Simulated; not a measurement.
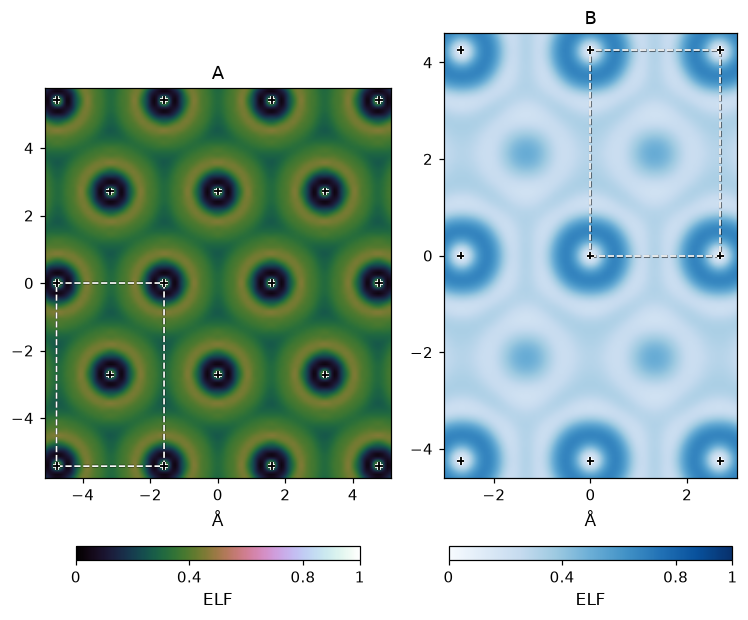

The ELF of 2 systems, each on a plane through atoms (crosses mark nuclei in the plane).

All numbers below come from Kohn-Sham DFT of a periodic cell, PBEsol, built-in PAW.

System 1: Bi, the (001) plane of the conventional cell. Space group Cmmm; a cell that goes back to a database of computed crystals (as listed there, or changed since), not necessarily the ambient phase; computed pressure about 20 GPa in this cell.

System 2: Ru, the (100) plane of the conventional cell. Space group P6₃/mmc.

Question: Match each panel to its system.

Answer: Panel A is system 1, Bi: the plane holds Bi. Bi–Bi (3.15 Å): the ELF is about 0.35 at the midpoint. Panel B is system 2, Ru: the plane holds Ru. Ru–Ru (2.69 Å): the ELF is about 0.30 at the midpoint.

Timing: of two timed runs behind this (PBEsol cell relaxation; inputs of 2 atoms), the shorter needed 5.9 s of wall time and the longer 54 s, on 2 threads of Arm Neoverse V1. The hosts were shared, and the program was a development build.
